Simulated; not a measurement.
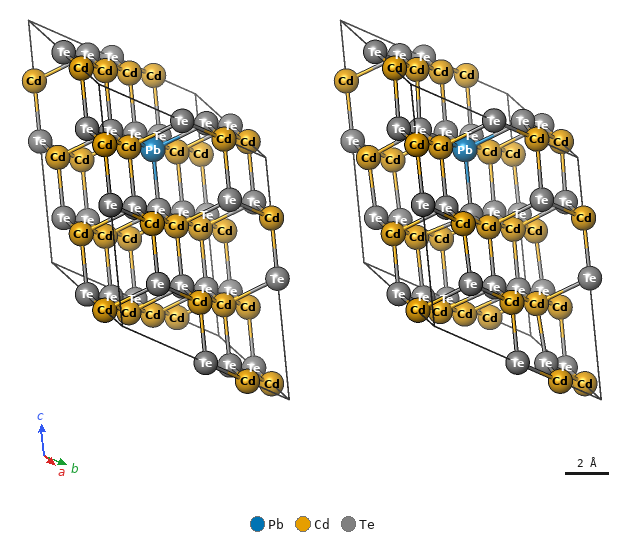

Two geometries of a defect cell of composition Cd$_{15}$Te$_{16}$Pb, drawn at one scale. One is the start of a relaxation, the other its converged end. Style: ball-and-stick. Shown: the cell of the calculation (origin shifted), slightly off an axis.

Theory: DFT PBE, scalar-relativistic, plane waves, PAW. Set-up: plane-wave cutoff 420 eV; k-point mesh 2 × 2 × 2; occupations gaussian; smearing width 0.01 eV; mesh shifted by (0.5, 0.5, 0.5); no spin polarisation; atoms relaxed in a fixed cell; force threshold 0.025 eV/Å; at most 45 steps.

Question: Which of the two is the end point?

Answer: The right one is the relaxed one. Case: Pb on a Cd site (a), charge +0, atoms relaxed at the host's cell. The energy falls by 0.714 eV per cell of the calculation in 3 geometry steps. The largest force component goes from 0.9 to 0.0071 eV/Å. The largest moves, 0.24 Å, are those of Te atoms. Largest moves by element: Te 0.24 Å, Cd 0.06 Å. Pb stays in place. The cell doesn't change. Near-neighbour distances that change, for instance: Pb–Te 2.866 → 3.110 Å, Cd–Te 2.866 → 2.849 Å. Bond angles that change, for instance: Te–Cd–Te 109.5° → 104.8°, Pb–Te–Cd 109.5° → 105.5°, Cd–Te–Cd 109.5° → 113.1°. The run took 4.1 min on 4 threads of Intel(R) Xeon(R) Processor @ 2.50GHz (Skylake/Cascade Lake) (shared host), peak memory 3.8 GiB.
